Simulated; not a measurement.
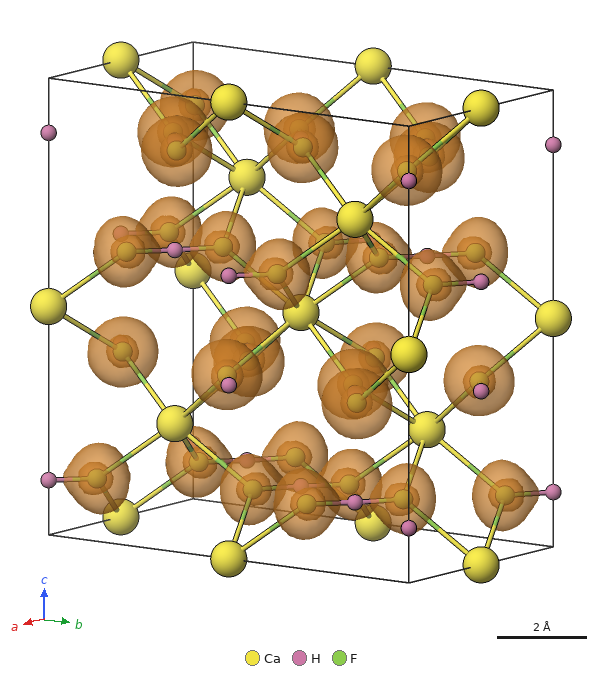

*CaH2F4. Isosurface of the ELF at 0.75 (orange), seen at an oblique angle. Only the valence region is drawn (cores and ρ < 0.01 e/Å³ removed). Sticks mark near contacts.*

Space group Fddd; a cell that goes back to a database of computed crystals (as listed there, or changed since), not necessarily the ambient phase; started from the database structure prototype, which need not be the ambient phase.

These are results of DFT, PBE0, plane waves, PAW, not measurements.

Question: What do the ELF domains correspond to?

Answer: The surface consists of 32 regions on F in which the atom's valence shell and bonds are merged, counted in one cell of 56 atoms. Any copies at cell faces, edges or corners count once. Along the contacts the grid gives the following. F–H (1.14 Å): the ELF peaks at about 0.80 between the atoms. Ca–F (2.34 Å): the ELF peaks at about 0.85 in the valence shell of F, 0.6 Å from its nucleus, and drops to about 0 between the two atoms: an ionic contact with no shared pair.

Question: Metal or insulator at this level of theory?

Answer: It is gapped, with a Kohn–Sham gap of 10.9 eV on the k-point mesh (the band edges may lie off the mesh, which would make the gap smaller).

The PBE0 single point behind this (14 atoms in its input) took 55 s (wall time) on one NVIDIA H100 GPU, with 2 threads of AMD EPYC 7R13 (Zen 3). The host was shared, and the program was a development build.
